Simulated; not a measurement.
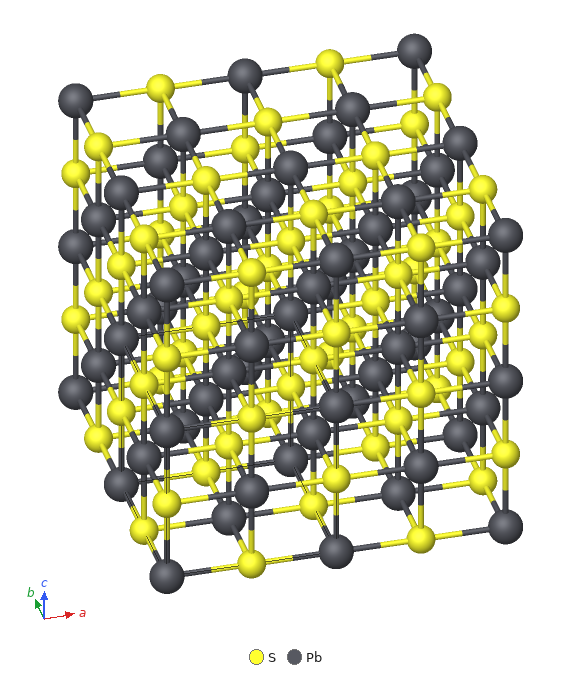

The crystal in a ball-and-stick representation, seen from a general direction. The solid box is one drawn cell (a repeat of the simulation cell), and 2×2×2 cells are shown. Cell: a = 5.989 Å, b = 5.989 Å, c = 5.930 Å, α = 90.00°, β = 90.00°, γ = 90.00°.

It has the composition PbS. Strictly the space group is I4/mmm (No. 139, within 0.01 Å). It is a distorted form of a face-centred cubic structure, space group Fm-3m (No. 225) within 0.25 Å: rock salt (NaCl type). The cell has 8 atoms, namely 4 Pb, 4 S. The neighbours of S are six Pb in an octahedral arrangement at about 3.0 Å. The coordination shell of Pb holds six S in an octahedral arrangement at about 3.0 Å. The bonds build a three-dimensional framework.

The cell started as a structure as deposited in the Crystallography Open Database. The cell was then strained or its atoms displaced on purpose. The program was used for an electronic-structure calculation on it.

Time and hardware: the run behind this (2 atoms in its input) took 22 s (wall time) on one thread of Arm Neoverse V1, with a peak memory of 0.37 GiB. The host was shared, so the time is rough. The program was a development build.
